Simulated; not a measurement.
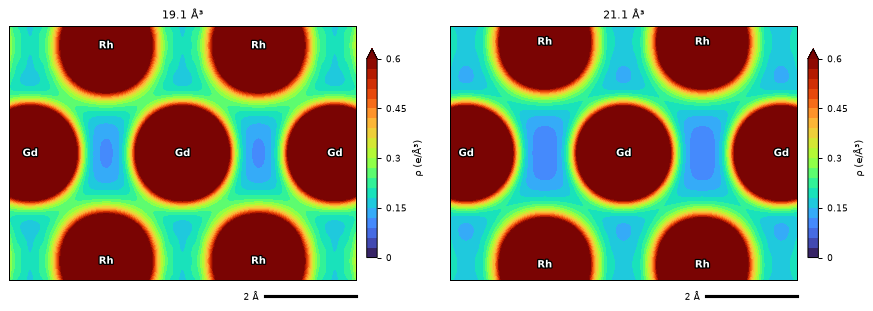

GdRh. The valence pseudo-density of cells scaled evenly to different volumes (given per atom above each panel), on the (011̄) plane of each (indices in the axes of the cell below), at one length scale and on one colour scale.

The program warned that a starting moment wasn't kept; spin-polarised.

Theory: Kohn-Sham DFT of a periodic cell, PBE, built-in PAW.

Core electrons are frozen (PAW), and the valence fields are smoothed inside the atomic spheres.

The largest cell:

```yaml
crystal:
  lattice:
    - [3.48020, 0.00000, 0.00000]
    - [0.00000, 3.48020, 0.00000]
    - [0.00000, 0.00000, 3.48020]
  atoms:
    - { symbol: Gd, position: [0.00000, 0.00000, 0.00000] }
    - { symbol: Rh, position: [0.50000, 0.50000, 0.50000] }
```

| volume (Å³/atom) | Gd–Rh contact in the plane (Å) | ρ at its midpoint (e/Å³) | pressure (GPa) | largest moment (μB) | 
| --- | --- | --- | --- | --- |
| 19.05 | 2.914 | 0.251 | 10.8 | 6.95 | 
| 19.45 | 2.935 | ? | ? | ? | 
| 21.08 | 3.014 | 0.212 | −1.4 | 6.97 | 

**Estimate the missing row, and compare with the calculation.**

Over the known rows ln ρ falls by 1.69 per Å of Gd–Rh distance (the line through the two), which gives 0.242 e/Å³ at 2.935 Å; the calculation gives 0.242 e/Å³. For the pressure, a straight line in volume between the neighbouring rows gives 8.4 GPa; the calculation gives 7.8, lower because pressure rises ever faster on compression. For the largest moment, a straight line in volume between the neighbouring rows gives 6.95 μB; the calculation gives 6.95.

Cost: 3 timed runs behind this (PBE single point; inputs of 2 atoms) took 4.4 to 6.5 s of wall time each, on 2 threads of Intel Xeon at 2.7 GHz. Launch command: `dft run input.yaml --threads 2 --pin off --max-ram 5120MiB --backend cpu --events-out ev --progress --plain --runs-dir out`. The hosts were shared, and the program was a development build.
